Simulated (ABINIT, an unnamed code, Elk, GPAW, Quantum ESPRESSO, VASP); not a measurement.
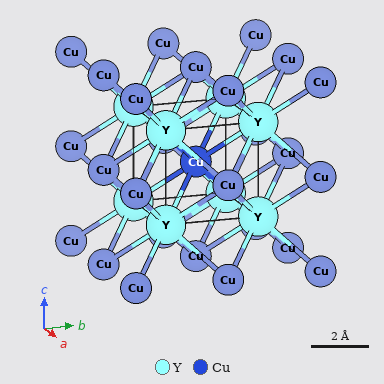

YCu, caesium chloride (CsCl, B2) type, space group Pm-3m (No. 221), a = 3.458 Å, b = 3.458 Å, c = 3.458 Å, α = 90.00°, β = 90.00°, γ = 90.00° (20.68 Å³/atom). The crystal in a ball-and-stick representation, seen slightly off an axis. The lines enclose the conventional unit cell; boundary atoms appear with their images. Neighbours across the faces are drawn wherever a bond reaches them, in fainter colours. The cell is a structure listed in the Materials Project. It needn't be the stable form of this composition.

The cell was scaled uniformly, at fixed shape and fractional positions, in six programs or potential sets. Alike in all runs: functional PBE; k mesh 8 × 8 × 8 on the run's cell of 2 atoms; occupations fermi-dirac, width 0.05 eV; no spin polarisation; no spin-orbit coupling.

Energies from GPAW (PAW data 1.2.1):

| volume (Å³/atom) | E − E(lowest point) (meV/atom) |
| --- | --- |
| 19.436 | 32.77 |
| 19.850 | 17.90 |
| 20.264 | 7.79 |
| 20.677 | 1.95 |
| 21.091 | 0.00 |
| 21.504 | 1.57 |
| 21.918 | 6.29 |

Q: What equilibrium volume and bulk modulus do these points give?

A: V0 = 21.11 Å³/atom (a0 = 3.482 Å), B0 = 69.1 GPa and B0′ = 4.1. V0 lies 2.1 % above the volume of the cell as given.

The same fit in all programs:

| program | V0 (Å³/atom) | a0 (Å) | B0 (GPa) | B0′ |
| --- | --- | --- | --- | --- |
| GPAW (PAW data 1.2.1) | 21.11 | 3.482 | 69.1 | 4.1 |
| Quantum ESPRESSO (SSSP 1.3 efficiency) | ? | ? | ? | ? |
| ABINIT (JTH PAW PBE v2.0) | 21.07 | 3.480 | 69.5 | 3.8 |
| VASP (PBE potentials, release 64 Y_sv, Cu) | 21.10 | 3.482 | 68.9 | 4.0 |
| Elk (all-electron) | 21.07 | 3.480 | 69.9 | 4.0 |
| unnamed-code LAPW (all-electron) | 21.08 | 3.480 | 69.7 | 4.1 |

Q: What does Quantum ESPRESSO (SSSP 1.3 efficiency) give?

A: V0 = 21.07 Å³/atom, a0 = 3.480 Å, B0 = 69.7 GPa and B0′ = 4.0. The other rows span 21.07 to 21.11 Å³/atom and 68.9 to 69.9 GPa.

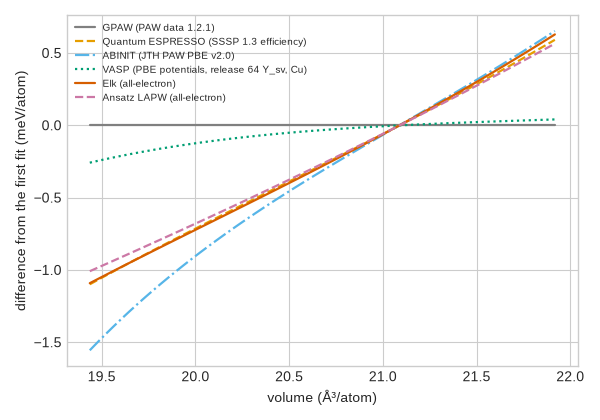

Each fitted curve, counted from its own minimum, less that of GPAW (PAW data 1.2.1). With one functional throughout, the spread comes from potentials, basis sets and numerical settings; B0′ is uncertain by a few tenths over so narrow a range.

Cost of the runs:

|  | GPAW | Quantum ESPRESSO | ABINIT | VASP | Elk | unnamed code |
| --- | --- | --- | --- | --- | --- | --- |
| wall time | - | - | - | - | - | 45 s |
| run on | 1 thread | 1 thread | 1 thread | 1 core | 4 threads | 1 thread |
| processor | Arm Neoverse V2 | Arm Neoverse V2 | Arm Neoverse V1 | Intel Xeon Platinum 8488C (Sapphire Rapids) | Intel Xeon Platinum 8488C (Sapphire Rapids) | AMD EPYC 9R14 (Zen 4) |
| launch command | `OMP_NUM_THREADS=1 python run.py` | `OMP_NUM_THREADS=1 pw.x -in pw.in > pw.out` | `abinit run.abi > log 2>&1` | `mpirun -np 1 vasp_std > vasp.out` | `OMP_NUM_THREADS=4 elk` | not recorded |

Each run was timed once on a host shared with other jobs, which can slow it. The unnamed code's time covers its whole scan over volumes. A run may also have computed things that aren't shown. The unnamed code was a development build. The version of Quantum ESPRESSO was 7.5.
